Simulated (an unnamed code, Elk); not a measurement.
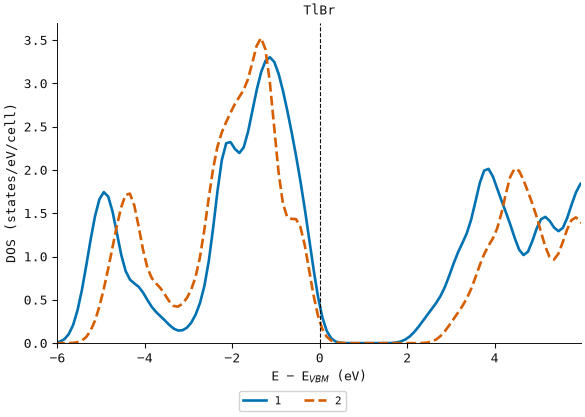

Total densities of states of CsCl-type TlBr, space group Pm-3m, 2 atoms in the cell (cubic a = 3.980 Å), by two methods on the same cell. The DOS curves are built from the levels of the k mesh with Gaussians 0.55 eV wide, which also blur the band edges; ripples of that width can come from the mesh. Each is counted from its own valence-band top.

> Which curve is which? The methods: BLYP (unnamed code), TB-mBJ (Elk).

1 is BLYP (unnamed code); 2 is TB-mBJ (Elk). BLYP (unnamed code) gives a gap of 1.98 eV and TB-mBJ (Elk) gives a gap of 2.76 eV.

Settings. BLYP (unnamed code): unnamed-code PAW, no spin polarisation, no spin-orbit coupling, 7×7×7 k mesh, 420 eV cutoff, Fermi-Dirac smearing of 0.05 eV (unnamed code). TB-mBJ (Elk): all-electron APW+lo, no spin polarisation, no spin-orbit coupling, 7×7×7 k mesh, Fermi-Dirac smearing of 0.05 eV (Elk 11.2.3 (patched build)).

Gaps are the smallest over all k points computed. The two runs differ in program as well. Spin-orbit coupling is left out, which matters for Tl and Br. BLYP (unnamed code): the k mesh misses the band edges, so the gap on the mesh is wider than the one along the path. BLYP (unnamed code): the PAW data sets were made with another functional. TB-mBJ (Elk): this is a model potential without an energy functional, so only levels have meaning. TB-mBJ (Elk): the mesh misses the band edges, which the band path finds closer together. The cell is at 4 GPa in BLYP.

Wall times with 2 atoms in the input: BLYP band structure in the unnamed code, 3.5 s on 2 threads of Intel Xeon at 2.5 GHz (Skylake/Cascade Lake). Time covers all that its run computed. The hosts were shared with other jobs. The unnamed code was a development build.
